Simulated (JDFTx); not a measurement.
# A series of single points on BN

System: BN (4 atoms in the cell).
Method: Kohn-Sham DFT of a periodic cell, PBEsol, PseudoDojo-SR-PBEsol-0.4.1-standard, no spin polarisation (JDFTx 1.7.0 (patched build)).

The 7 runs differ only in the geometry, by an even scaling of the cell at fixed fractional positions. The structure derives from an entry of the Crystallography Open Database.

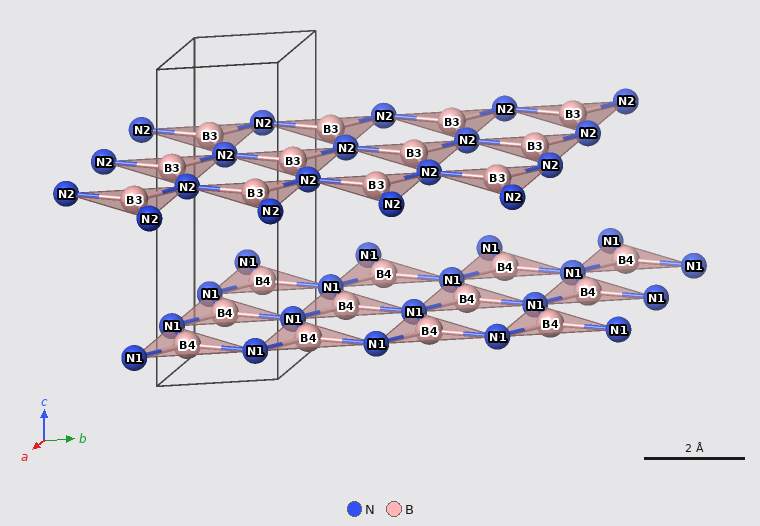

Figure 1. The structure of run 4 (polyhedral view of the cell of the calculation, repeated 3 × 4 × 1, seen slightly off an axis; polyhedra are completed across the faces of the cell; atoms are numbered from 1 in the order of the input). An atom can appear more than once, as a periodic image.

**Input of run 4**
```
lattice \
    4.7209893936    -2.3604946968     0.0000000000 \
    0.0000000000     4.0884967459     0.0000000000 \
    0.0000000000     0.0000000000    12.5396556452
coords-type Lattice
ion N      0.6666666667     0.3333333333     0.2500000000 1
ion N      0.3333333333     0.6666666667     0.7500000000 1
ion B      0.6666666667     0.3333333333     0.7500000000 1
ion B      0.3333333333     0.6666666667     0.2500000000 1

ion-species pseudo/N.upf
ion-species pseudo/B.upf
elec-cutoff 42 336
elec-ex-corr gga-PBEsol
kpoint-folding 12 12 4
elec-smearing Fermi 0.0018374661
elec-n-bands 14
electronic-SCF nIterations 100 energyDiffThreshold 1e-09
electronic-minimize nIterations 30 energyDiffThreshold 1e-7
forces-output-coords Cartesian

dump-name run.$VAR
dump End Ecomponents EigStats BandEigs Kpoints Forces Stress ElecDensity Dtot KEdensity
```

Command:
```bash
jdftx -c 1 -i BN.in -o BN.out
```

Lattice vectors (Å) and fractional positions of run 4:
```
   2.498240    0.000000    0.000000
  -1.249120    2.163539    0.000000
   0.000000    0.000000    6.635700
N   0.666667  0.333333  0.250000
N   0.333333  0.666667  0.750000
B   0.666667  0.333333  0.750000
B   0.333333  0.666667  0.250000
```

Run 3 differs from it as follows:
```diff
-    4.7209893936    -2.3604946968     0.0000000000 \
-    0.0000000000     4.0884967459     0.0000000000 \
-    0.0000000000     0.0000000000    12.5396556452
+    4.6893039463    -2.3446519732     0.0000000000 \
+    0.0000000000     4.0610563437     0.0000000000 \
+    0.0000000000     0.0000000000    12.4554943467
```

**Results, with one run withheld**

```csv
run,volume per atom (Å³),"free energy per atom, from the lowest run given (meV)",pressure (GPa),gap on the mesh (eV)
1,8.429,36.53,19.87,4.27
2,8.608,17.86,13.57,4.25
3,8.787,?,?,?
4,8.967,0.16,2.57,4.21
5,9.146,0.00,−2.23,4.19
6,9.325,4.97,−6.61,4.16
7,9.505,14.64,−10.61,4.14
```

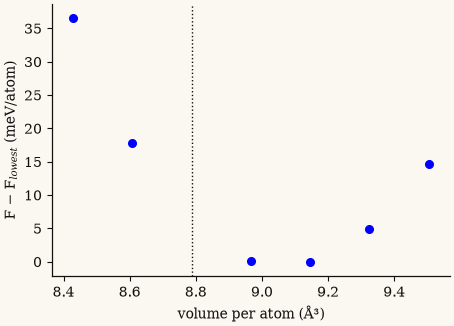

Figure 2. Free energy per atom of the runs given; the dotted line marks run 3.

Fit the runs given and predict run 3.

A cubic polynomial in V^(−2/3) (the Birch–Murnaghan form), fitted to the 6 runs given, misses them by at most 0.01 meV per atom. With x = V^(−2/3) − 0.23141 Å⁻², it reads F = −0.081126 + 766.13 x + 2.8929e+05 x² − 1.9897e+05 x³ (meV per atom). At run 3 it gives 5.94 meV per atom, and the run itself gives 5.93. The slope of the fit gives a pressure −dF/dV of 7.83 GPa there, and the run prints 7.82 GPa. The fit has its minimum at 9.061 Å³ per atom, where V d²F/dV² gives 241 GPa. Cell shape and fractional positions are held, so this is the stiffness under even scaling; the relaxed bulk modulus wasn't computed and can be far lower in a crystal of layers, chains or molecules like this one. The gap on the mesh goes, without turning, from 4.27 eV in run 1 to 4.14 eV in run 7; run 3 has 4.23 eV. These are gaps of this functional on this mesh, which can miss the band edges; they aren't the measured gap.

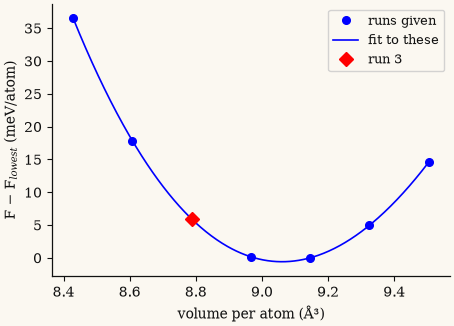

Figure 3. The fit and the withheld run.

**Some lines of the output (run 3)**
```
[...]
unit cell volume = 237.197
     Etot =      -25.7845475707112470
        F =      -25.7845475707112470
	HOMO-LUMO gap: +0.155448
	Optical gap  : +0.171475 at state 56 ( [ +0.333333 +0.333333 +0.500000 ] spin 0 )
```

Timing: 7 timed runs behind this (PBEsol equation of state; inputs of 4 atoms) took 99 s to 2.3 min of wall time each (median 1.8 min), on one thread of Arm Neoverse V2. The hosts were shared with other jobs, which can slow a run.
